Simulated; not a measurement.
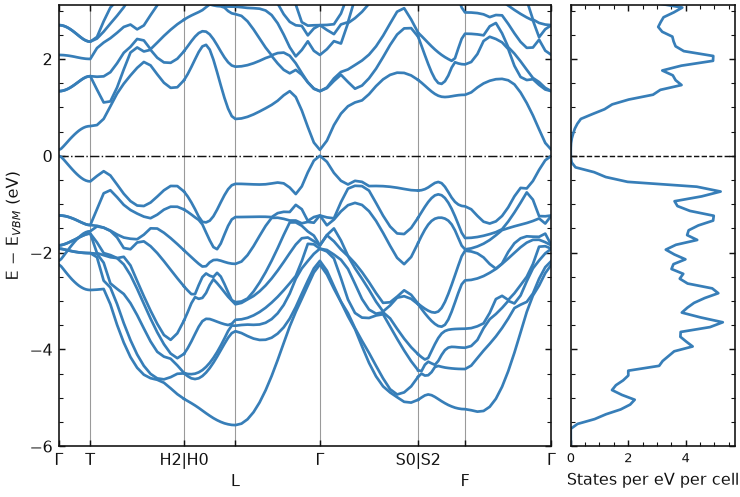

Band structure and density of states. Energies are counted from the top of the valence band.

Q: Which system does the plot belong to?
A. Bi₂Se₃, space group R-3m (No. 166), 5 atoms in the cell; PBEsol
B. FePt, space group P4/mmm, 2 atoms in the cell; PBEsol
C. B₂W, space group P6/mmm (No. 191), 3 atoms in the cell; PBEsol

A: A. A semiconductor. The gap along this path is 0.12 eV and direct: both edges lie at Γ. The top valence level at Γ is a single band, not degenerate (spin aside). The top valence band spans 1.4 eV and the lowest conduction band 2.2 eV. A rhombohedral lattice: the path Γ–T–H2|H0–L–Γ–S0|S2–F–Γ runs through the special points of its Brillouin zone.

Computed with an electronic-structure code: DFT PBEsol, scalar-relativistic, plane waves, PAW, no spin polarisation, 12×12×12 k mesh, Gaussian smearing of 0.01 eV.

Spin-orbit coupling is left out, which matters for Bi.

Run times: 3 timed runs behind this (inputs of 2 to 5 atoms) needed 48 s to 4.3 min of wall time each, on one thread of Arm Neoverse V1 or Arm Neoverse V2. The hosts were shared with other jobs. The program was a development build.
